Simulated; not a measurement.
MnAl3N4

Input file:

```
crystal:
  lattice:
    - [3.0917208932, 0.0, 0.0]
    - [0.0, 3.0917208932, 0.0]
    - [0.0, 0.0, 8.7447072365]
  atoms:
    - { symbol: Al, position: [0.0, 0.0, 0.0] }
    - { symbol: Al, position: [0.5, 0.5, 0.25] }
    - { symbol: "N", position: [0.0, 0.5, 0.375] }
    - { symbol: "N", position: [0.5, 0.0, 0.125] }
    - { symbol: Al, position: [0.0, 0.0, 0.5] }
    - { symbol: Mn, position: [0.5, 0.5, 0.75], spin: 1.093 }
    - { symbol: "N", position: [0.0, 0.5, 0.875] }
    - { symbol: "N", position: [0.5, 0.0, 0.625] }
basis:
  ecutwfc: 420
kpoints:
  mp_grid: { grid: [12, 12, 4] }
hamiltonian:
  xc: pbe
scf:
  occupations: { method: gaussian, width: 0.1 }
output:
  forces: true
  stress: true
  eigenvalues: true
  populations: true
  write_density: true
  write_potential: true
  elf: true
  volumetric_format: npy
magnetization:
  spin_polarized: true
relax:
  adjacent_minimum: "off"
  f_tol: 0.01
  max_steps: 45
  cell: { stress_tol: 0.05 }
```

Launched as:

```sh
dft run input.yaml --threads 2 --pin off --max-ram 5120MiB --backend cpu --events-out ev --progress --plain --runs-dir out
```

Below, planes, directions and counts refer to the conventional cell (a = 3.12 Å, b = 3.12 Å, c = 8.98 Å, α = 90.00°, β = 90.00°, γ = 90.00°).

The fields are those of the run's last geometry, not of the input's.

Space group P-4m2; a cell that goes back to a database of computed crystals (as listed there, or changed since), not necessarily the ambient phase; spin-polarised.

Level of theory: DFT PBE, scalar-relativistic, plane waves, PAW.

Core electrons are frozen (PAW), and the valence fields are smoothed inside the atomic spheres.

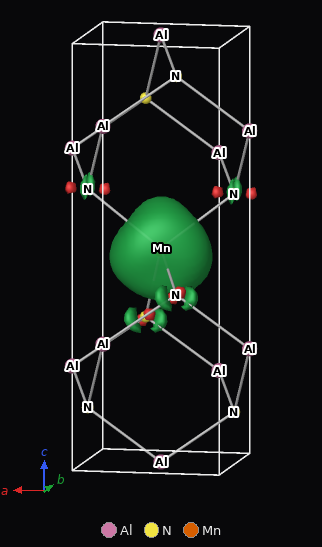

Figure 1. Isosurfaces of the spin density at +0.1 (green) and −0.1 e/Å³ (red), seen at an oblique angle. Sticks mark near contacts.

Q: Where is the spin, and how is it ordered?

A: The largest spin moments sit on Mn: +3.0 μB in one cell of 8 atoms: parallel main moments, as the calculation's own cell holds one site of this kind. The cell of the calculation (8 atoms) carries 3.9 μB of net spin moment.

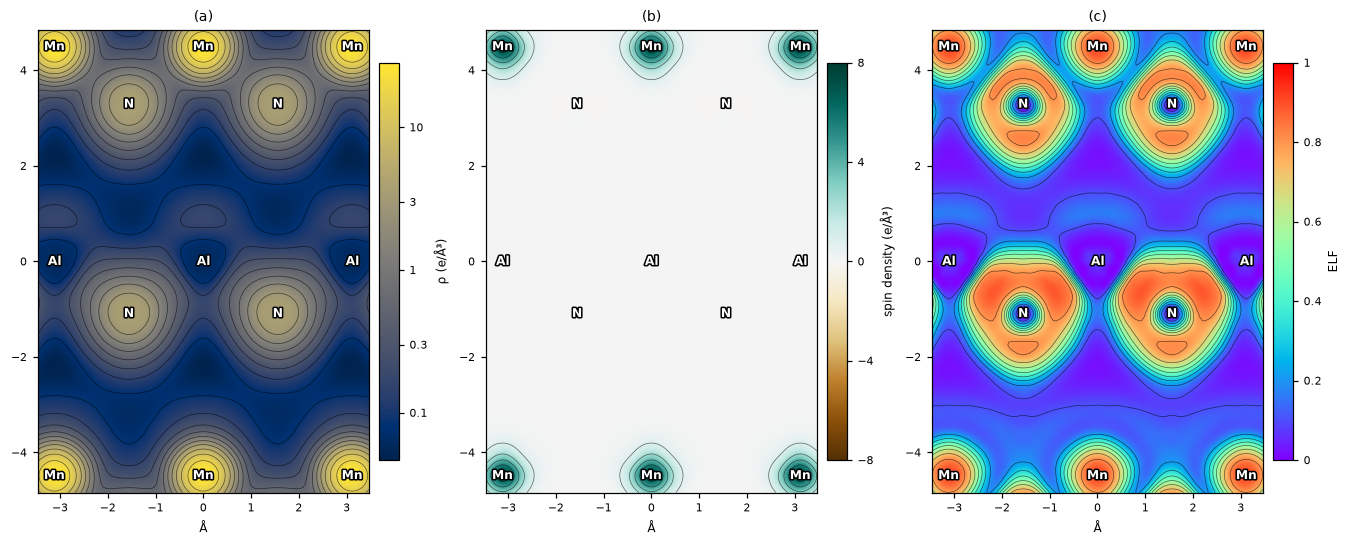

Figure 2. (a) valence electron density; (b) magnetisation density (up minus down); (c) electron localisation function on the (100) plane of the conventional cell.

Q: Read the bonding off the picture.

A: Atoms in the plane: Al, N and Mn. Al–N (1.91 Å): ρ is about 0.67 e/Å³ halfway; the ELF peaks at about 0.90 between the atoms. Mn–N (1.97 Å): ρ is about 0.74 e/Å³ halfway; the ELF peaks at about 0.85 in the valence shell of N, 0.6 Å from its nucleus, and is about 0.30 at the midpoint. Between the atoms the lowest density in this plane is 0.05 e/Å³. The features right at Mn lie inside the PAW spheres, where the map follows smoothed inner orbitals and isn't to be read closely.

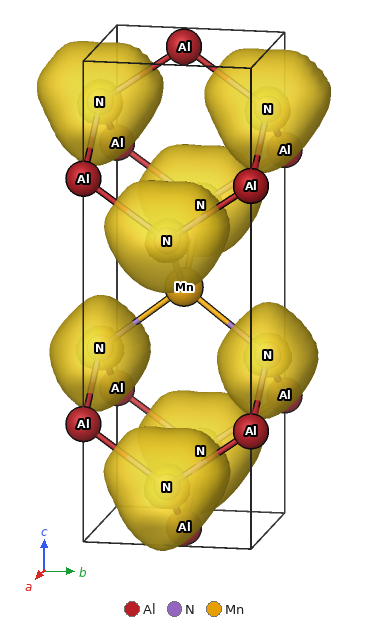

Figure 3. Isosurface of the electron localisation function at 0.65 (yellow), seen slightly off an axis. Only the valence region is drawn (cores and ρ < 0.01 e/Å³ removed). Sticks mark near contacts.

Q: What do the ELF domains correspond to?

A: At this value the surface marks out four regions on N in which the atom's valence shell and bonds are merged, counted in one cell of 8 atoms. Regions shared between cells count once. Along the contacts the grid gives the following. Al–N (1.90 Å): the ELF peaks at about 0.90 between the atoms.

Q: Metal or insulator at this level of theory?

A: It has no gap at the Fermi level in this calculation; for some compounds with open d or f shells that is a failure of the functional, or of the magnetic order tried, and not a property.
